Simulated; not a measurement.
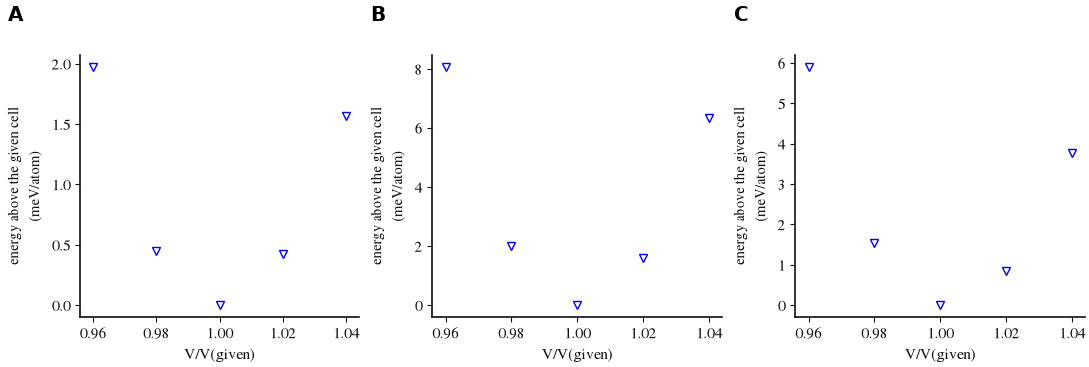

Each panel shows the energy above the given cell against V/V(given) for one of these solids: AgB₂, P6/mmm (No. 191), 11.0 Å³/atom; SiS₂, Ibam (No. 72), 24.4 Å³/atom; TiTe₂, P-3m1 (No. 164), 27.9 Å³/atom.

How it was computed, with an electronic-structure code: plane-wave density functional theory, PAW datasets, Gaussian smearing 0.05 eV: equation of state, the given zero-pressure cell scaled in volume with shape and atoms relaxed (as far as symmetry leaves them free). Level: rPW86-PBE with rVV10, no spin polarisation. The state reached is without moments.

Which panel belongs to which solid?

A is SiS₂ (energy above the given cell from 0.00 meV/atom to 1.97 meV/atom); B is AgB₂ (energy above the given cell from 0.00 meV/atom to 8.05 meV/atom); C is TiTe₂ (energy above the given cell from 0.00 meV/atom to 5.89 meV/atom).

For TiTe₂, limits of the calculation: no spin-orbit coupling, which matters for these elements.

Cost: 15 of the runs behind this (inputs of 3 to 6 atoms) took 2.6 to 13 s of wall time each (median 7.2 s), on 4 threads of Arm Neoverse V1. The hosts were shared, so the times are rough. The program was a development build.
